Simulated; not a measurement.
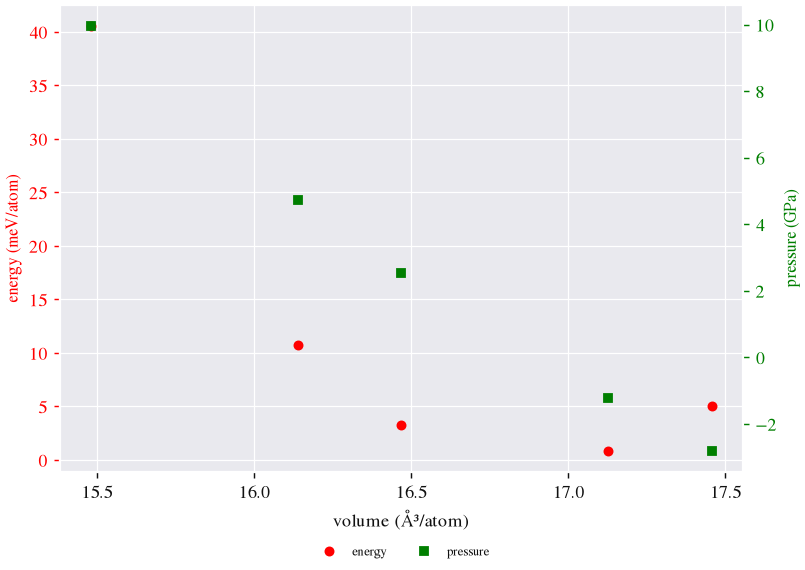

The picture above shows the energy and pressure against volume for CdO, space group P6_3mc (No. 186).

Starting cell:
```
Cd O
1.0
     3.64389    0.00000    0.00000
    -1.82195    3.15571    0.00000
     0.00000    0.00000    5.72849
Cd O
2 2
Direct
  0.33333 0.66667 0.99866
  0.66667 0.33333 0.49866
  0.33333 0.66667 0.38624
  0.66667 0.33333 0.88624
```

Method: plane-wave DFT, no spin polarisation; energies at scaled volumes of the given cell, shape and fractions fixed, counted from the fit's minimum, third-order Birch-Murnaghan fit. Level: PBE.

```
       setting        value
        k mesh        8×8×5
   occupations  Fermi–Dirac
smearing width      0.05 eV
    potentials   built-in PAW
   wave cutoff       420 eV
density cutoff      1680 eV
```

The points at volume 15.81 Å³/atom and 16.80 Å³/atom are left out of the plot. What values does the calculation give there?

```json
{"volume (Å³/atom)": "15.81", "energy (meV/atom)": "22.96", "pressure (GPa)": "7.20"}
{"volume (Å³/atom)": "16.80", "energy (meV/atom)": "0.19", "pressure (GPa)": "0.55"}
```

Limits of the calculation: the atomic fractions, and in a volume scan the shape, are frozen while scaling, which makes layered, chain and framework solids too stiff.

Cost: the PBE equation of state behind this (4 atoms in its input) needed 19 s on 2 threads of Arm Neoverse V1. The host was shared, and the program was a development build.
